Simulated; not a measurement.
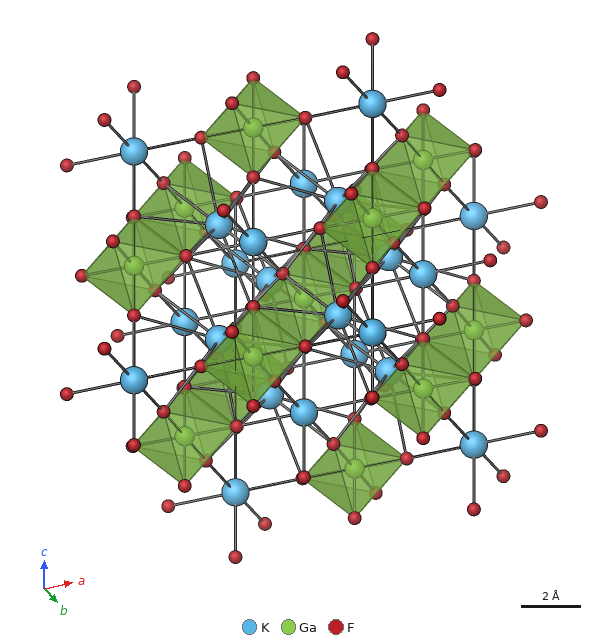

We look at a polyhedral model of the crystal from a general direction. One drawn cell (a repeat of the simulation cell) is framed, with atoms on its boundary repeated. A few atoms beyond the faces are included.

K3GaF6, a = 8.87 Å, b = 8.87 Å, c = 8.87 Å, α = 90.00°, β = 90.00°, γ = 90.00°.

The calculation: unnamed code, DFT PBE, scalar-relativistic, plane waves, PAW, with plane-wave cutoff 420 eV, k-points about 0.20 Å⁻¹ apart, Gaussian smearing of 0.05 eV, no spin polarisation.

**Is the electronic structure metallic or gapped?**

An insulator at this level, with a gap of 5.81 eV on the k-mesh (the true edges may lie between mesh points, so the gap can be somewhat smaller).

**State the hydrostatic pressure.**

The computed pressure is 0.0 GPa, close to zero.

The cell started as a structure as deposited in the Crystallography Open Database. The cell was then strained or its atoms displaced on purpose. The program was used for an electronic-structure calculation on it.

The PBE single point behind this (10 atoms in its input) needed 7.3 s of wall time on 2 threads of Arm Neoverse V2, with a peak memory of 0.58 GiB. The host was shared with other jobs. The program was a development build.
